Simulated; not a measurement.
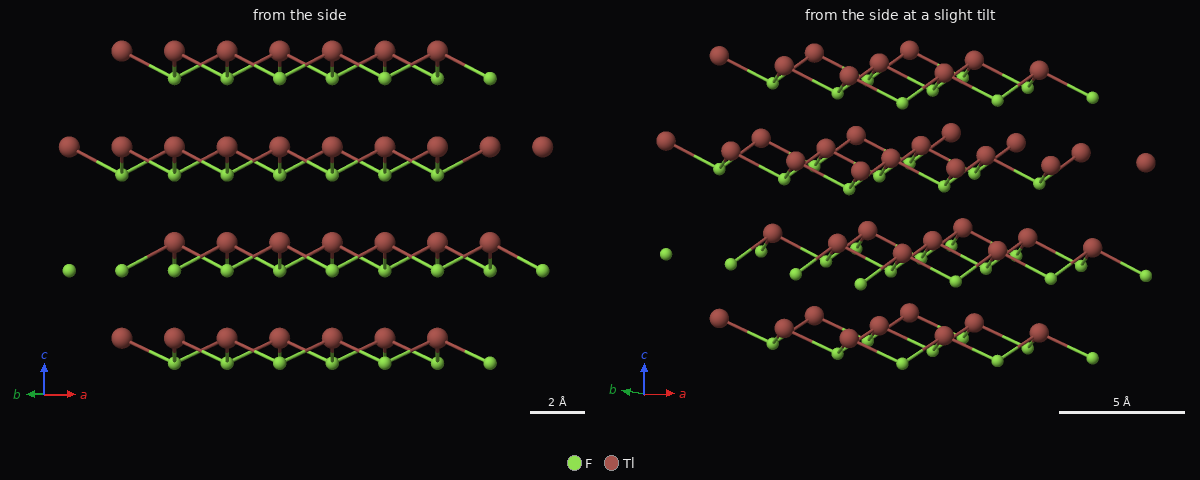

A ball-and-stick picture of a periodic slab, seen from the side and from the side at a slight tilt. The surface normal points up in side views; the vacuum is left out. 3×3 cells are drawn in the plane, with atoms at the edges repeated.

The cell holds 4 Tl, 4 F. The slab was cut from bulk TlF (I4/mmm).

### Which atoms form the outer planes?

The top face ends in Tl, the bottom face in F. The faces differ, so the slab can carry a dipole.

### How thick is it?

About 12 Å from the lowest to the highest atom.

### What is the stacking of atomic planes, top to bottom?

Eight planes: Tl / F / Tl / F / Tl / F / Tl / F.

### Index the surface.

(1 0 1).

Results below were computed with an electronic-structure code, DFT PBEsol, scalar-relativistic, plane waves, PAW; the settings were a basis cut at 420 eV, the zone sampled with 9×9×1 points, Gaussian smearing of 0.05 eV, no spin polarisation.

### Work functions?

2.44 eV at the top and 7.05 eV at the bottom.

The structure comes from a structure as deposited in the Crystallography Open Database, from which, or from its relaxed cell, a slab was cut. The atoms were relaxed in a fixed cell with DFT PBEsol, scalar-relativistic, plane waves, PAW.

Cost: the PBEsol relaxation behind this (8 atoms in its input) needed 2.7 min (wall time) on 2 threads of Intel Xeon Platinum 8488C (Sapphire Rapids), with a peak memory of 0.8 GiB. The command was `dft run input.yaml --threads 2 --pin off --max-ram 4096MiB --backend cpu --events-out ev --progress --plain --runs-dir out`. The host was shared, and the program was a development build.
